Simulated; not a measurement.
System: TaN.

Input

```
crystal:
  lattice:
    - [0.0, 2.2084007853, 2.2084007853]
    - [2.2084007853, 0.0, 2.2084007853]
    - [2.2084007853, 2.2084007853, 0.0]
  atoms:
    - { symbol: Ta, position: [0.5, 0.5, 0.5], spin: 0.05, spin_axis: [0.0, 0.0, 1.0] }
    - { symbol: "N", position: [-0.0452816358, 0.0452816358, 0.0452816358] }
basis:
  ecutwfc: 420
  ecutrho_ratio: 4
kpoints:
  mp_grid: { grid: [14, 14, 14] }
hamiltonian:
  xc: pbe
scf:
  occupations: { method: gaussian, width: 0.05 }
  lower_state_search: "off"
output:
  forces: true
  stress: true
  eigenvalues: true
  populations: true
  write_density: true
  write_potential: true
  elf: true
  volumetric_format: npy
magnetization:
  noncollinear: true
  spin_orbit: true
checkpoint:
  read: start.run
  write: ck
  compress: false
  write_wavefunctions: false
  write_every: 100000
```

Run with:

```sh
dft run input.yaml --threads 4 --pin off --max-ram 7168MiB --backend cpu --events-out ev --progress --plain --runs-dir out
```

Below, planes, directions and counts refer to the conventional cell (a = 3.12 Å, b = 3.12 Å, c = 4.42 Å, α = 90.00°, β = 90.00°, γ = 90.00°).

Space group I4mm; started from the TaN prototype; changed on purpose from its base cell (atom 2 (N) moved 0.2 A along x); not relaxed (largest force 1.9 eV/Å); computed pressure about 6 GPa in this cell; the program warned that a starting moment wasn't kept.

Theory: DFT PBE, spin-orbit coupling, plane waves, PAW.

Question: What will maps of the valence pseudo-density and electron localisation function show?

Answer: Ta–N (2.01 Å): ρ at the midpoint is about 0.89 e/Å³; the ELF peaks at about 0.80 in the valence shell of N, 0.6 Å from its nucleus, and is about 0.25 at the midpoint: no shared electron pair shows on this line.
Ta–Ta (3.12 Å): the density is about 0.23 e/Å³ at the midpoint; the ELF is about 0.25 at the midpoint: no shared electron pair shows on this line.

Question: Metal or insulator at this level of theory?

Answer: It has no gap at the Fermi level in this calculation; for some compounds with open d or f shells that is a failure of the functional, or of the magnetic order tried, and not a property.

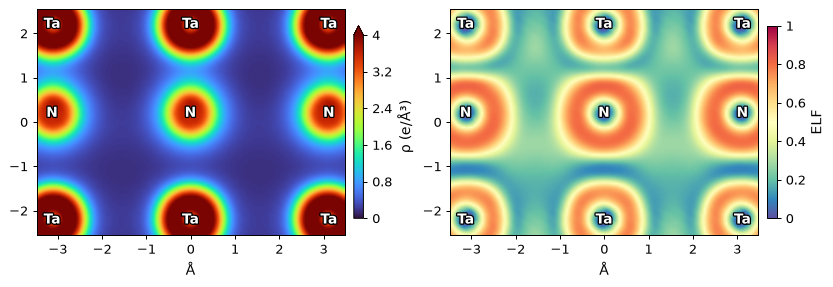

Computed valence pseudo-density and electron localisation function on the (010) plane of the conventional cell, in this order. 

Core electrons are frozen (PAW), and the valence fields are smoothed inside the atomic spheres.

Time and hardware: the PBE single point with spin-orbit coupling behind this (2 atoms in its input) took 41 s on 4 threads of Arm Neoverse V2, with a peak memory of 1.1 GiB. The host was shared with other jobs. The program was a development build.
